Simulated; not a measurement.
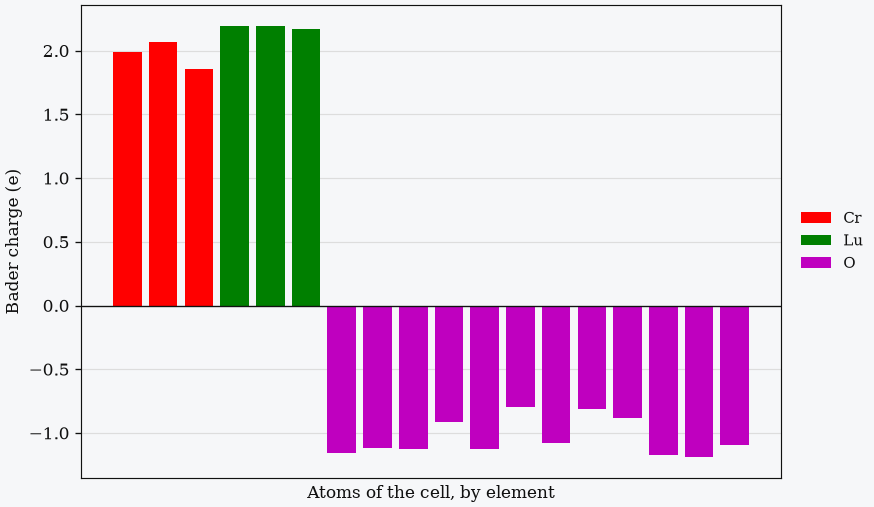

Describe the figure.

Bader charges of the atoms (positive: electrons lost). System: LuCrO4 (amorphous cell), 18 atoms in the cell. Computed with an electronic-structure code: DFT PBE, scalar-relativistic, plane waves, PAW, spin-polarised, 2×2×2 k mesh.

The Bader charges are Lu +2.18 e, Cr from +1.85 to +2.07 e and O from −1.19 to −0.80 e. Summed over the cell, Lu gives up most (6.6 e) and O takes most (12.5 e). The charges of the O atoms differ by up to 0.39 e, so they sit on unlike sites.

The run may have settled in a state above the lowest, so this need not be the ground state. The atoms aren't at rest in this cell (largest force 0.5 eV/Å), so the relaxed material can differ. Spin-orbit coupling is left out, which matters for Lu.

Cost: the PBE single point behind this (18 atoms in its input) took 39 s (wall time) on 8 threads of Arm Neoverse V2, with a peak memory of 2.2 GiB. The host was shared, so the time is rough. The program was a development build.
